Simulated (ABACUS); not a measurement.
# Run report: Cu, geometry relaxation (part 2 of 3)

The same run, continued: Cu (Fm-3m, 1 atom in the cell); Kohn-Sham DFT of a periodic cell, rPW86PBE, SPMS ONCV 1.0 PBE, no spin polarisation (ABACUS 3.10.1); cutoff 1251.72 eV, 10×10×10 k-mesh, fermi-dirac of 0.05 eV. The structure derives from an entry of the Crystallography Open Database.

Geometry of the input (Å; fractional positions):
```
-1.8075  0.0000  1.8075
0.0000  1.8075  1.8075
-1.8075  1.8075  0.0000
Cu 0.0000  0.0000  0.0000
```

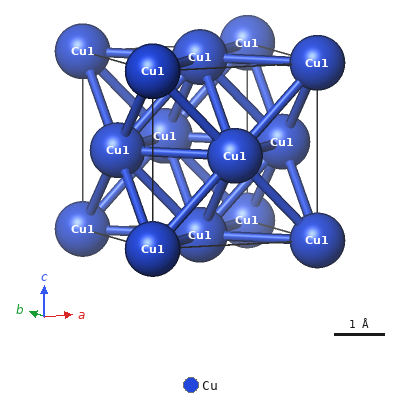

*The structure as given in the input (ball-and-stick view of the cell 4 times as large as that of the calculation, set on its symmetry axes, seen slightly off an axis; atoms are numbered from 1 in the order of the input).*

**Log, continued**
```
 Density error is 0.000155441163496
                          Error Threshold = 1.43898669633e-06
----------------------------------------------------------
     Energy           Rydberg                 eV
----------------------------------------------------------
 E_KohnSham     -365.4337940704      -4971.9818411162
 E_Harris       -365.6126441489      -4974.4152212708
 E_Fermi        1.3331223150         18.1380596153
----------------------------------------------------------

 PW ALGORITHM --------------- ION=   1  ELEC=   5--------------------------------

 Density error is 0.000137582898525
                          Error Threshold = 8.18111386822e-07
----------------------------------------------------------
     Energy           Rydberg                 eV
----------------------------------------------------------
 E_KohnSham     -365.4337247607      -4971.9808981093
 E_Harris       -365.6010334055      -4974.2572490032
 E_Fermi        1.3330269399         18.1367619704
----------------------------------------------------------

 PW ALGORITHM --------------- ION=   1  ELEC=   6--------------------------------

 Density error is 1.40236565882e-06
                          Error Threshold = 7.24120518551e-07
----------------------------------------------------------
     Energy           Rydberg                 eV
----------------------------------------------------------
 E_KohnSham     -365.4337490127      -4971.9812280740
 E_Harris       -365.4376696278      -4972.0345707792
 E_Fermi        1.3317076039         18.1188114825
----------------------------------------------------------

 PW ALGORITHM --------------- ION=   1  ELEC=   7--------------------------------

 Density error is 8.27332265558e-08
                          Error Threshold = 7.38087188854e-09
----------------------------------------------------------
     Energy           Rydberg                 eV
----------------------------------------------------------
 E_KohnSham     -365.4337492028      -4971.9812306614
 E_Harris       -365.4350096781      -4971.9983803080
 E_Fermi        1.3315795465         18.1170691729
----------------------------------------------------------

 PW ALGORITHM --------------- ION=   1  ELEC=   8--------------------------------

 Density error is 9.64418762052e-10
                          Error Threshold = 4.35438034504e-10
----------------------------------------------------------
     Energy           Rydberg                 eV
----------------------------------------------------------
 E_KohnSham     -365.4337492111      -4971.9812307739
 E_KS(sigma->0) -365.4335774046      -4971.9788932271
 E_Harris       -365.4339089961      -4971.9834047602
 E_band         -24.4178706366       -332.2221736853
 E_one_elec     -181.0444006005      -2463.2354391608
 E_Hartree      101.5323342962       1381.4182776697
 E_xc           -43.6364614408       -593.7045161521
 E_Ewald        -242.2848778532      -3296.4548780371
 E_entropy(-TS) -0.0003436129        -0.0046750936
 E_descf        0.0000000000         0.0000000000
 E_exx          0.0000000000         0.0000000000
 E_Fermi        1.3315771408         18.1170364411
----------------------------------------------------------

 charge density convergence is achieved
 final etot is -4971.9812308 eV
 EFERMI = 18.117036441 eV

 STATE ENERGY(eV) AND OCCUPATIONS    NSPIN == 1
[... levels at 12 further k points ...]

------------------------------------------------------------------------------------------
 TOTAL-FORCE (eV/Angstrom)
------------------------------------------------------------------------------------------
                       Cu1         0.0000000000         0.0000000000         0.0000000000
------------------------------------------------------------------------------------------

----------------------------------------------------------------
 TOTAL-STRESS (KBAR)
----------------------------------------------------------------
        74.3848785078        -0.0000000000        -0.0000000000
        -0.0000000000        74.3848785078         0.0000000000
         0.0000000000         0.0000000000        74.3848785078
----------------------------------------------------------------
 TOTAL-PRESSURE: 74.384879 KBAR

 Largest gradient in force is 0.000000 eV/A.
 Threshold is 0.010000 eV/A.

 Largest gradient in stress is 74.384879 kbar.
 Threshold is 0.500000 kbar.

 Relaxation is not converged yet!
DIRECT COORDINATES
    atom                   x                   y                   z     mag                  vx                  vy                  vz
taud_Cu1            0.0000000000        0.0000000000        0.0000000000  0.0000        0.0000000000        0.0000000000        0.0000000000

                          Volume (Bohr^3) = 86.437237
                             Volume (A^3) = 12.808662

 Lattice vectors: (Cartesian coordinate: in unit of a_0)
            -0.513708           +0.000000           +0.513708
            +0.000000           +0.513708           +0.513708
            -0.513708           +0.513708           +0.000000
 Reciprocal vectors: (Cartesian coordinate: in unit of 2 pi/a_0)
            -0.973315           -0.973315           +0.973315
            +0.973315           +0.973315           +0.973315
            -0.973315           +0.973315           -0.973315

 -------------------------------------------
 STEP OF RELAXATION : 2
 -------------------------------------------

[... set-up of the moved cell ...]

 PW ALGORITHM --------------- ION=   2  ELEC=   1--------------------------------
 Notice: Threshold on eigenvalues was too large.
 hsover_error=0.190000 > DRHO=0.002538
 Origin diag ethr = 0.010000
 New diag ethr = 0.000013

 Density error is 0.000056401692
                          Error Threshold = 0.000013357444
----------------------------------------------------------
     Energy           Rydberg                 eV
----------------------------------------------------------
 E_KohnSham     -365.4686624326      -4972.4562495216
 E_Harris       -365.4345050735      -4971.9915148101
 E_Fermi        1.2000508129         16.3275289444
----------------------------------------------------------

[... 3 further cycles ...]
 PW ALGORITHM --------------- ION=   2  ELEC=   5--------------------------------

 Density error is 0.000000005912
                          Error Threshold = 0.000000000505
----------------------------------------------------------
     Energy           Rydberg                 eV
----------------------------------------------------------
 E_KohnSham     -365.4344764208      -4971.9911249701
 E_KS(sigma->0) -365.4343240091      -4971.9890513015
 E_Harris       -365.4353538536      -4972.0030630556
 E_band         -26.6253918313       -362.2570403883
 E_one_elec     -191.7905481953      -2609.4442779992
 E_Hartree      105.7786958665       1439.1929907941
 E_xc           -43.6027424655       -593.2457459575
 E_Ewald        -235.8195768031      -3208.4899444702
 E_entropy(-TS) -0.0003048235        -0.0041473371
 E_descf        0.0000000000         0.0000000000
 E_exx          0.0000000000         0.0000000000
 E_Fermi        1.2012283691         16.3435504194
----------------------------------------------------------

 charge density convergence is achieved
 final etot is -4971.99112497008 eV
 EFERMI = 16.34355041943 eV

 STATE ENERGY(eV) AND OCCUPATIONS    NSPIN == 1
[... levels at 12 further k points ...]

------------------------------------------------------------------------------------------
 TOTAL-FORCE (eV/Angstrom)
------------------------------------------------------------------------------------------
                       Cu1         0.0000000000         0.0000000000         0.0000000000
------------------------------------------------------------------------------------------

----------------------------------------------------------------
 TOTAL-STRESS (KBAR)
----------------------------------------------------------------
       -35.4319833921         0.0000000000        -0.0000000000
         0.0000000000       -35.4319833921        -0.0000000000
        -0.0000000000        -0.0000000000       -35.4319833921
----------------------------------------------------------------
 TOTAL-PRESSURE: -35.431983 KBAR

 Largest gradient in force is 0.000000 eV/A.
 Threshold is 0.010000 eV/A.

 Largest gradient in stress is 35.431983 kbar.
 Threshold is 0.500000 kbar.

 Relaxation is not converged yet!
DIRECT COORDINATES
    atom                   x                   y                   z     mag                  vx                  vy                  vz
taud_Cu1            0.0000000000        0.0000000000        0.0000000000  0.0000        0.0000000000        0.0000000000        0.0000000000

                          Volume (Bohr^3) = 83.963272
                             Volume (A^3) = 12.442058

 Lattice vectors: (Cartesian coordinate: in unit of a_0)
            -0.508760           +0.000000           +0.508760
            +0.000000           +0.508760           +0.508760
            -0.508760           +0.508760           +0.000000
 Reciprocal vectors: (Cartesian coordinate: in unit of 2 pi/a_0)
            -0.982782           -0.982782           +0.982782
            +0.982782           +0.982782           +0.982782
            -0.982782           +0.982782           -0.982782

 -------------------------------------------
 STEP OF RELAXATION : 3
 -------------------------------------------

[... set-up of the moved cell ...]

 PW ALGORITHM --------------- ION=   3  ELEC=   1--------------------------------
 Notice: Threshold on eigenvalues was too large.
 hsover_error=0.190000 > DRHO=0.000397
 Origin diag ethr = 0.010000
 New diag ethr = 0.000002

 Density error is 0.000105410128
                          Error Threshold = 0.000002088847
----------------------------------------------------------
     Energy           Rydberg                 eV
----------------------------------------------------------
 E_KohnSham     -365.4347698815      -4971.9951177069
 E_Harris       -365.4891962267      -4972.7356261235
 E_Fermi        1.2482632420         16.9834926946
----------------------------------------------------------

[... 4 further cycles ...]
 PW ALGORITHM --------------- ION=   3  ELEC=   6--------------------------------

 Density error is 0.000000000894
                          Error Threshold = 0.000000000083
----------------------------------------------------------
     Energy           Rydberg                 eV
----------------------------------------------------------
 E_KohnSham     -365.4347754606      -4971.9951936147
 E_KS(sigma->0) -365.4346175656      -4971.9930453436
 E_Harris       -365.4351692370      -4972.0005512181
 E_band         -25.8557858019       -351.7860131739
 E_one_elec     -187.9663087225      -2557.4128306533
 E_Hartree      104.2592201718       1418.5194633735
 E_xc           -43.6140484944       -593.3995723717
 E_Ewald        -238.1133226256      -3239.6979574212
 E_entropy(-TS) -0.0003157899        -0.0042965421
 E_descf        0.0000000000         0.0000000000
 E_exx          0.0000000000         0.0000000000
 E_Fermi        1.2466025000         16.9608971409
----------------------------------------------------------

 charge density convergence is achieved
 final etot is -4971.99519361469 eV
 EFERMI = 16.96089714090 eV

 STATE ENERGY(eV) AND OCCUPATIONS    NSPIN == 1
[... levels at 12 further k points ...]

------------------------------------------------------------------------------------------
 TOTAL-FORCE (eV/Angstrom)
------------------------------------------------------------------------------------------
                       Cu1         0.0000000000         0.0000000000         0.0000000000
------------------------------------------------------------------------------------------

----------------------------------------------------------------
 TOTAL-STRESS (KBAR)
```

Command: `OMP_NUM_THREADS=1 mpirun -np 4 abacus > log`.
